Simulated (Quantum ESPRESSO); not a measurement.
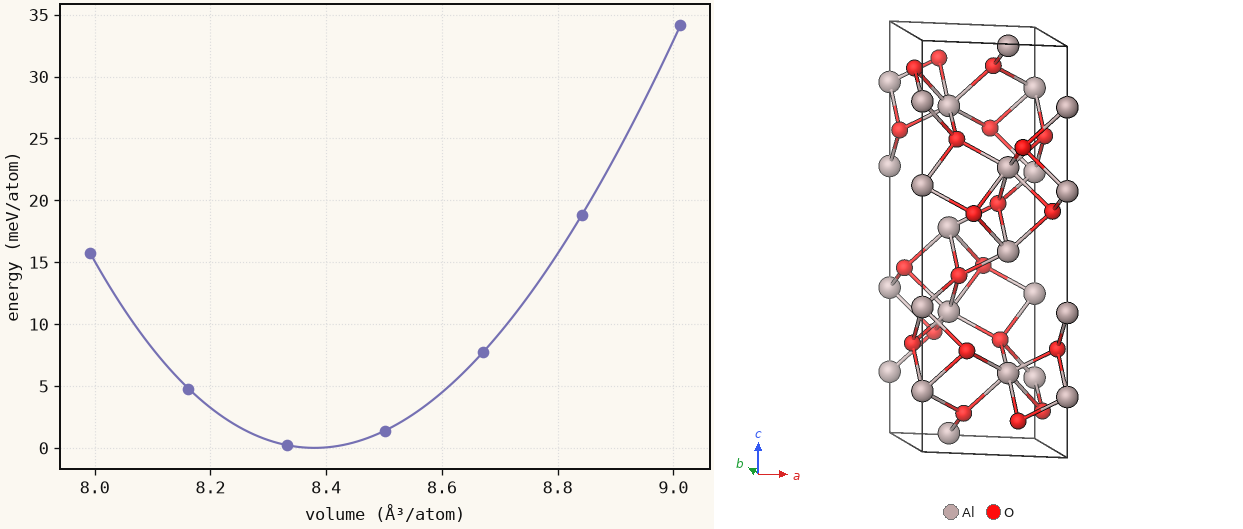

Plotted: energy against volume for Al₂O₃, space group R-3c (No. 167). The conventional cell is drawn beside the plot.

Structure:
```xyz
10
Lattice="2.3803 1.3742 4.3319 -2.3803 1.3742 4.3319 0.0000 -2.7485 4.3319" Properties=species:S:1:pos:R:3 pbc="T T T"
Al    0.0000    0.0000   11.0743
Al    0.0000    0.0000    8.4191
Al    0.0000    0.0000    1.9213
Al    0.0000    0.0000    4.5765
O    -1.6503   -0.1099    5.4148
O     0.7300    1.4841    5.4148
O     0.9203   -1.3742    5.4148
O     1.6503    0.1099    7.5808
O    -0.7300   -1.4841    7.5808
O    -0.9203    1.3742    7.5808
```

Method: plane-wave DFT, no spin polarisation; energies at scaled volumes of the given cell, shape and fractions fixed, counted from the fit's minimum, third-order Birch-Murnaghan fit (Quantum ESPRESSO 7.5). Level: LDA.

- k mesh: 7×7×7
- occupations: Fermi–Dirac
- smearing width: 0.05 eV
- potentials: GBRV 1.5 LDA
- wave cutoff: 612.3 eV
- density cutoff: 4898 eV

From this curve and the settings, what does the calculation give for the pressure at the same points?

The pressure falls from 13.33 GPa at volume 7.9917 Å³/atom to −16.43 GPa at 9.0119 Å³/atom, and changes sign near 8.38 Å³/atom.

| volume (Å³/atom) | pressure (GPa) |
| --- | --- |
| 7.9917 | 13.33 |
| 8.1617 | 7.01 |
| 8.3318 | 1.31 |
| 8.5018 | −3.84 |
| 8.6718 | −8.48 |
| 8.8419 | −12.65 |
| 9.0119 | −16.43 |

Note: the atomic fractions, and in a volume scan the shape, are frozen while scaling, which makes layered, chain and framework solids too stiff.

Cost: the LDA equation of state behind this (10 atoms in its input) took 3.9 min (wall time) on 2 MPI ranks of Intel Xeon 6975P-C (Granite Rapids). Launch command: `OMP_NUM_THREADS=1 mpirun -n 2 pw.x -nk 2 -in pw.in > pw.out`. The host was shared with other jobs.
